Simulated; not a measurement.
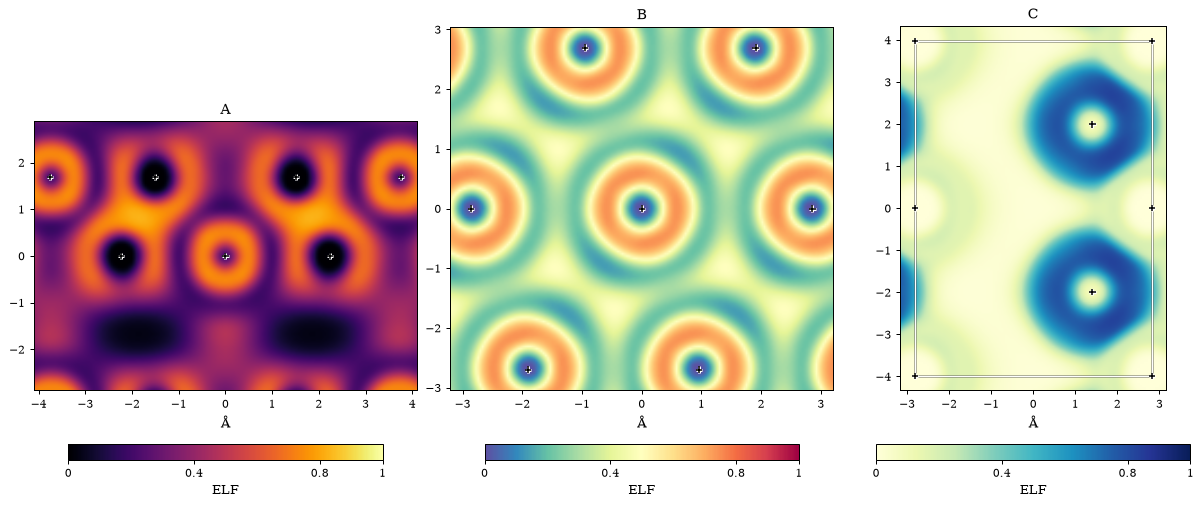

The ELF of 3 systems, each on a plane through atoms (crosses mark nuclei in the plane).

Theory: DFT PBEsol, scalar-relativistic, plane waves, PAW.

System 1: ReB$_{2}$, the (110) plane of the conventional cell. Space group P6₃/mmc; changed on purpose from its base cell (volume × 1.03, shape and atoms relaxed); computed pressure about −10 GPa in this cell; computed without spin polarisation.

```
Re B
1.0
     2.92245    0.00000    0.00000
    -1.46123    2.53092    0.00000
     0.00000    0.00000    7.50820
Re B
2 4
Direct
  0.33333 0.66667 0.25000
  0.66667 0.33333 0.75000
  0.33333 0.66667 0.54814
  0.66667 0.33333 0.04814
  0.33333 0.66667 0.95186
  0.66667 0.33333 0.45186
```

System 2: ZnSe, the (110) plane of the conventional cell. Space group F-43m.

System 3: Ta, the (100) plane of the calculation cell. Space group Im-3m; computed pressure about −4 GPa in this cell.

**Which map belongs to which system?**

Panel A is system 1, ReB$_{2}$: the plane holds Re and B. B–B (1.84 Å): the ELF peaks at about 0.85 between the atoms. Panel B is system 3, Ta: the plane holds Ta. Ta–Ta (2.86 Å): the ELF is about 0.30 at the midpoint; no localised pair shows between them. Panel C is system 2, ZnSe: the plane holds Zn and Se. Zn–Se (2.44 Å): the ELF is about 0.60 at the midpoint.

Wall time of the runs: PBEsol fixed-volume relaxation (6 atoms), 7 s on 2 threads of Intel Xeon 6975P-C (Granite Rapids); PBEsol cell relaxation (2 atoms), 12 s on one thread of Arm Neoverse V1; PBEsol single point (8 atoms), 24 s on 2 threads of Intel Xeon at 2.7 GHz. This isn't a like-for-like benchmark. The hosts were shared, so the times are rough. The program was a development build.
